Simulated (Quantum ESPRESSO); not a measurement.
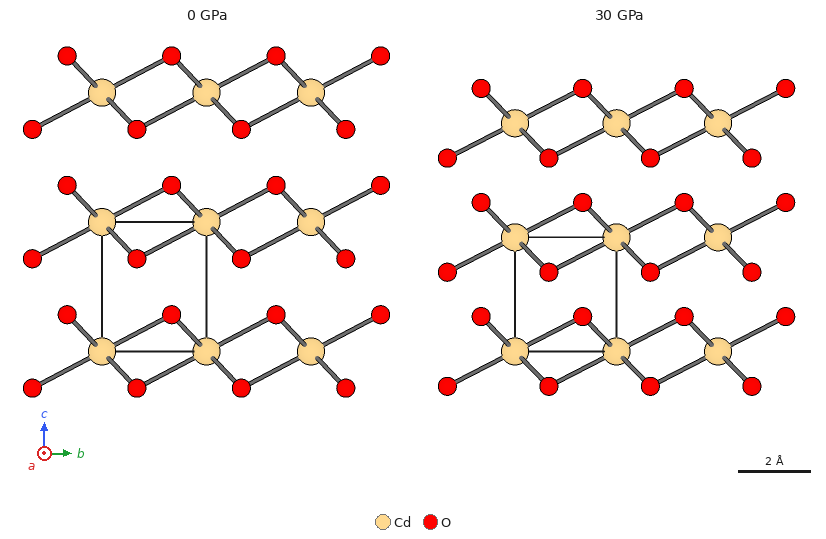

Crystalline CdO₂ (set up in P-3m1), relaxed (cell and atoms) at several target pressures. The picture shows the first and the last member. A ball-and-stick model of the cell of the calculation, repeated 1 × 2 × 2 with one cell outlined, seen along the a axis.

Computed with Quantum ESPRESSO 7.5: PBEsol, GBRV 1.5 PBEsol. Settings: plane-wave cutoff 707.5 eV; k-point mesh 9 × 9 × 7; occupations fermi-dirac; smearing width 0.05 eV; no spin polarisation.

```csv
pressure (GPa),volume (Å³/atom),a (Å),c (Å)
0,11.660,3.352,3.595
2,11.443,3.340,3.553
5,11.163,3.325,3.498
10,?,?,?
20,10.167,3.276,3.281
30,9.704,3.257,3.170
```

> One row is withheld. What does the calculation give there?

Murnaghan's form V = V₀(1 + B′P/B₀)^(−1/B′), with V₀ = 11.660 Å³ from the row at zero pressure, fits the other rows with B₀ = 104 GPa and B′ = 4.61 (largest miss 0.007 Å³). At 10 GPa it gives 11.660 × (1 + 4.61 × 10/104)^(−1/4.61) = 10.768 Å³ per atom. The calculation gives 10.772 Å³/atom (a = 3.305 Å, c = 3.416 Å). The estimate is 0.004 Å³/atom too low. From the first member to the last: Cd–O 2.188 → 2.115 Å.

The whole series:

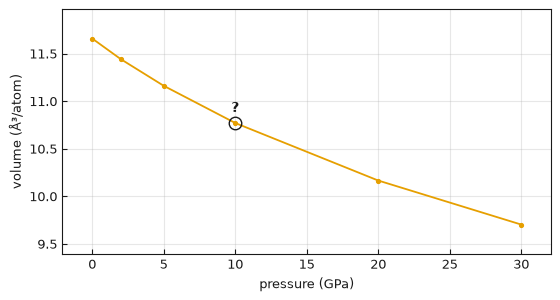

Whether another phase lies lower wasn't checked.

Timing: 6 timed runs behind this (PBEsol cell relaxation; inputs of 3 atoms) needed 2 to 2.7 min of wall time each (median 2.3 min), on 2 MPI ranks of Intel Xeon 6975P-C (Granite Rapids). Launch command: `OMP_NUM_THREADS=1 mpirun -n 2 pw.x -nk 2 -in pw.in > pw.out`. The hosts were shared with other jobs, which can slow a run.
